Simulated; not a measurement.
```xyz
37
Lattice="5.7071 0.0000 0.0000 -2.8535 4.9425 0.0000 0.0000 0.0000 34.2606" Properties=species:S:1:pos:R:3 pbc="T T T"
Al    0.0000    1.6475    3.9999
Al   -1.4267    4.1187    3.9999
Al    2.8536    1.6475    3.9999
Al    1.4268    4.1187    3.9999
Al    0.0000    0.0000    6.3454
Al   -1.4268    2.4712    6.3454
Al    2.8535    0.0000    6.3454
Al    1.4268    2.4712    6.3454
Al    1.4267    0.8238    8.6909
Al    0.0000    3.2950    8.6909
Al    4.2803    0.8238    8.6909
Al    2.8535    3.2950    8.6909
Al    0.0000    0.0000   11.0360
Al   -1.4268    2.4712   11.0360
Al    2.8535    0.0000   11.0360
Al    1.4268    2.4712   11.0360
Al    0.0000    1.6475   13.3613
Al   -1.4267    4.1187   13.3613
Al    2.8536    1.6475   13.3613
Al    1.4268    4.1187   13.3613
Al    0.0000    0.0000   15.6852
Al   -1.4268    2.4712   15.6852
Al    2.8535    0.0000   15.6852
Al    1.4268    2.4712   15.6852
Al    1.4267    0.8238   18.0495
Al    0.0000    3.2950   18.0495
Al    4.2803    0.8238   18.0495
Al    2.8535    3.2950   18.0495
Al    0.0000    0.0000   20.3881
Al   -1.4268    2.4712   20.3881
Al    2.8535    0.0000   20.3881
Al    1.4268    2.4712   20.3881
Al    0.0000    1.6475   22.7607
Al   -1.4267    4.1187   22.7607
Al    2.8536    1.6475   22.7607
Al    1.4268    4.1187   22.7607
Cl   -0.4756    3.2950   24.8475
```

Relaxed with some atoms or directions held in place (force components of up to 0.4 eV/Å remain); computed without spin polarisation; PAW files of the earlier set (soft_1).

Theory: DFT PBE, scalar-relativistic, plane waves, PAW.

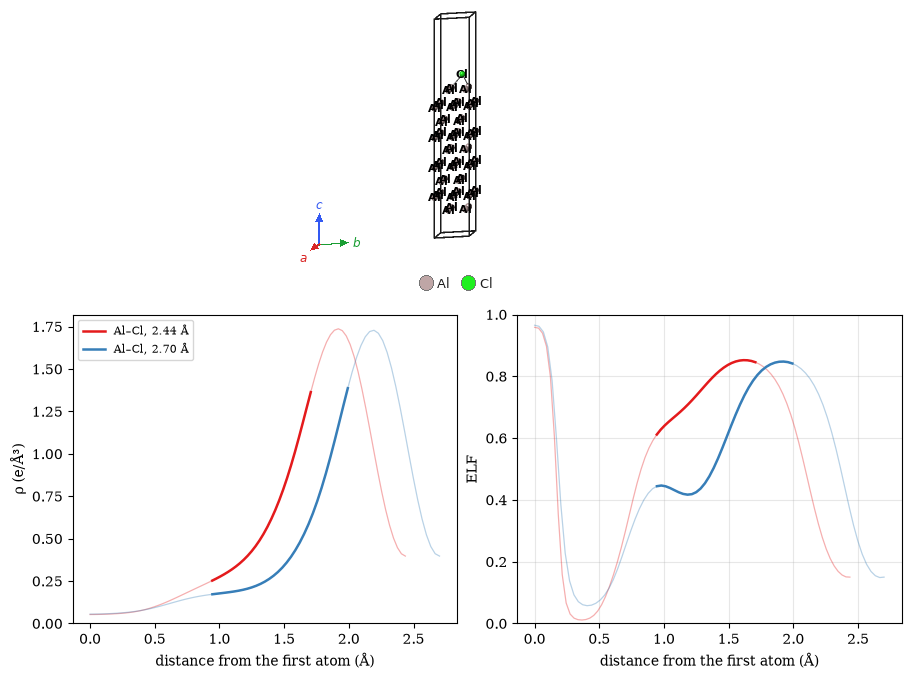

Al36Cl (slab). Valence electron density and electron localisation function along straight lines between neighbouring atoms. Thin, pale parts lie inside the atomic spheres. The structure is drawn too.

In a PAW calculation such maps are meaningful between the atoms, not at the nuclei.

**What can be read from the curves?**

Al–Cl (2.44 Å): ρ is about 0.4 e/Å³ halfway; the ELF peaks at about 0.85 in the valence shell of Cl, 0.8 Å from its nucleus, and is about 0.70 at the midpoint.
Al–Cl (2.70 Å): the density is about 0.25 e/Å³ at the midpoint; the ELF peaks at about 0.85 in the valence shell of Cl, 0.8 Å from its nucleus, and drops to about 0.40 between the two atoms.

The PBE relaxation behind this (37 atoms in its input) took 63 s (wall time) on 4 threads of AMD EPYC 9R45 (Zen 5), with a peak memory of 2.9 GiB. Launch command: `dft run input.yaml --threads 4 --pin off --max-ram 12288MiB --backend cpu --events-out ev --progress --plain --runs-dir out`. The host was shared with other jobs. The program was a development build.
